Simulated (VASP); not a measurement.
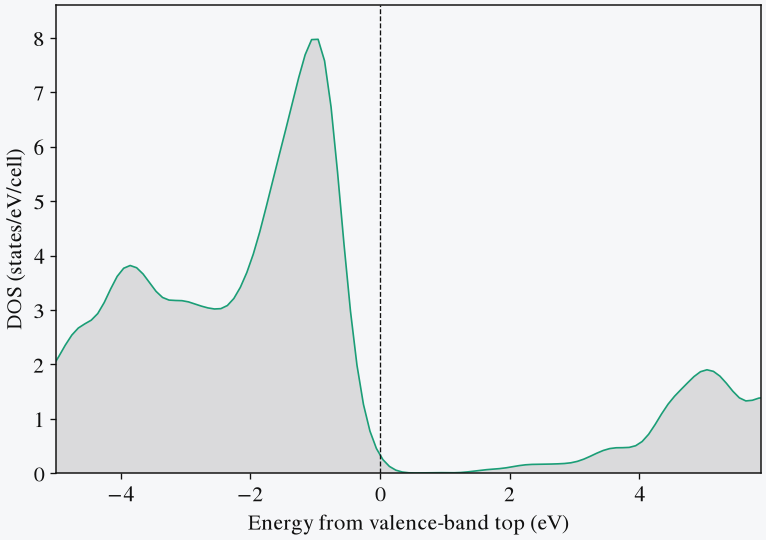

Density of states. Energies are counted from the top of the valence band. The DOS curve is built from the levels of the k mesh with Gaussians 0.55 eV wide, which also blur the band edges; ripples of that width can come from the mesh.

System: rutile-type SnO₂, space group P4_2/mnm, 6 atoms in the cell.

```cif
data_structure
_symmetry_space_group_name_H-M 'P 1'
_symmetry_Int_Tables_number 1
_cell_length_a 4.7714
_cell_length_b 4.7714
_cell_length_c 3.2166
_cell_angle_alpha 90.000
_cell_angle_beta 90.000
_cell_angle_gamma 90.000
_cell_volume 73.23
loop_
_atom_site_label
_atom_site_type_symbol
_atom_site_fract_x
_atom_site_fract_y
_atom_site_fract_z
_atom_site_occupancy
Sn1 Sn 0.00000 0.00000 0.00000 1
Sn2 Sn 0.50000 0.50000 0.50000 1
O1 O 0.30626 0.30626 0.00000 1
O2 O 0.19374 0.80626 0.50000 1
O3 O 0.69374 0.69374 0.00000 1
O4 O 0.80626 0.19374 0.50000 1
```

Level of theory: PBEsol, VASP PAW PBE potentials, release 64 (Sn_d, O), no spin polarisation, no spin-orbit coupling, 6×6×8 k mesh, 520 eV cutoff, Gaussian smearing of 0.03 eV; code VASP 6.6.1.

> Is there a gap at the Fermi level, and how wide?

There is a gap; over the k points computed it is 0.88 eV (direct to within 0.02 eV).

> Where is the tallest peak of the filled states in the window?

Within the window shown, the tallest peak of the filled states lies 1.0 eV under the valence-band top, at about 8 states per eV and cell.

The PAW data sets were made with another functional. LDA, GGA and most meta-GGA functionals understate gaps. The cell was derived from a database entry in an earlier step, so it needn't be the measured one.

The PBEsol band structure behind this (6 atoms in its input) needed 84 s (wall time) on 2 MPI ranks of Intel Xeon 6975P-C (Granite Rapids). The command was `mpirun -np 2 vasp_std > vasp.out`. The host was shared, so the time is rough.
